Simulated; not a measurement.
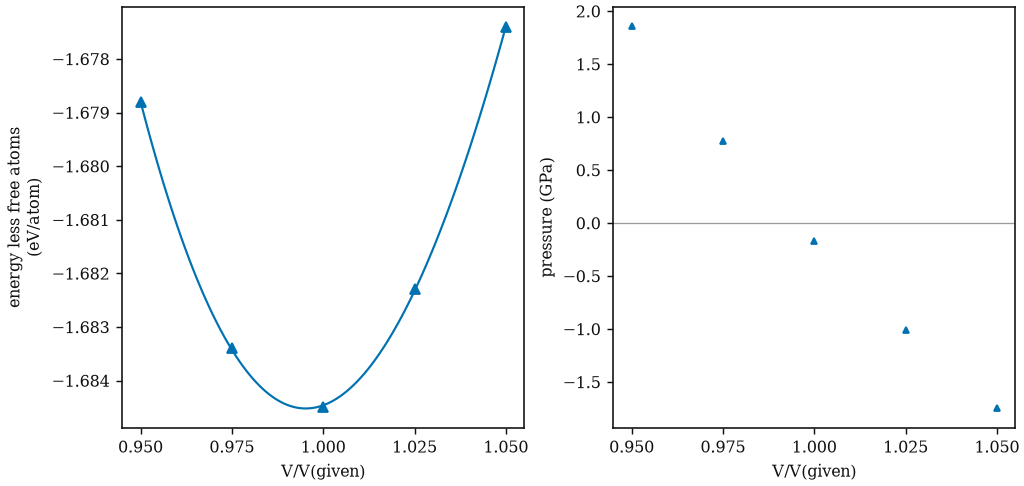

The plot gives the computed energy less free atoms and pressure against V/V(given) for Mg, space group I4/mmm (No. 139).

Cell as given: a = 3.092 Å, b = 3.092 Å, c = 3.092 Å, α = 107.15°, β = 107.15°, γ = 114.21°; 1 atom.

Calculation: periodic Kohn-Sham DFT of a crystal at fixed atoms, scaled to the stated factor times the given cell; pressure positive in compression, energy less spherical unpolarised free atoms. Level: PBEsol.

| setting | value |
| --- | --- |
| method | all-electron LAPW |
| relativity | scalar |
| k mesh | 15×15×15 |
| occupations | Fermi–Dirac |
| smearing width | 0.05 eV |
| basis error target | 1 (meV/atom) |
| nucleus | Gaussian |

V(given) is 22.64 Å³/atom.

The numbers behind the figure:

```csv
V/V(given),energy less free atoms (eV/atom),pressure (GPa)
0.950,-1.6788,1.856
0.975,-1.6834,0.779
1.000,-1.6845,-0.172
1.025,-1.6823,-1.010
1.050,-1.6774,-1.750
```

Caveats: the atomic fractions, and in a volume scan the shape, are frozen while scaling, which makes layered, chain and framework solids too stiff.

Timing: 5 timed runs behind this took 7.3 to 8.4 s of wall time each (median 7.4 s), on one thread (processor not recorded). Launch command: `dft run input.yaml --threads 1 --pin off --max-ram 2048MiB --backend cpu --events-out ev --progress --plain --runs-dir out`. The program was a development build.
